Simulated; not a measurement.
Rh (slab, 4 atoms in the cell), run with an electronic-structure code.

```
crystal:
  lattice:
    - [2.6728587956, 0.0, 0.0]
    - [0.0, 2.6728587956, 0.0]
    - [0.0, 0.0, 22.6699897385]
  atoms:
    - { symbol: Rh, position: [0.5, 0.5, 0.3749450308] }
    - { symbol: Rh, position: [0.0, 0.0, 0.4583150103] }
    - { symbol: Rh, position: [0.5, 0.5, 0.5419050345] }
    - { symbol: Rh, position: [0.0, 0.0, 0.6220227123] }
basis:
  ecutwfc: 420
kpoints:
  mp_grid: { grid: [11, 11, 1] }
hamiltonian:
  xc: pbesol
scf:
  occupations: { method: fixed }
  max_iter: 60
output:
  forces: true
  eigenvalues: true
efield:
  axis: 3
  dipole_correction: true
  ramp_width: 0.04
```

Launched with:
```bash
dft run input.yaml --threads 2 --pin off --max-ram 5120MiB --backend cpu --events-out ev --progress --plain --runs-dir out
```

How does the iteration go?

It converged, after 19 iterations. The residual falls unevenly and jumps up by a factor of two or more 5 times on the way down, most sharply at step 2 (by a factor of about 25). The input holds an odd setting (fixed occupations whatever the gap). The SCF closed; whether the result suffers isn't judged here.

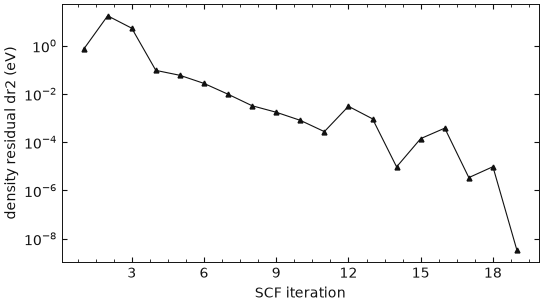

SCF iterations of a calculation: density residual dr2. The starting density is a sum of atomic densities corrected by a trained network.
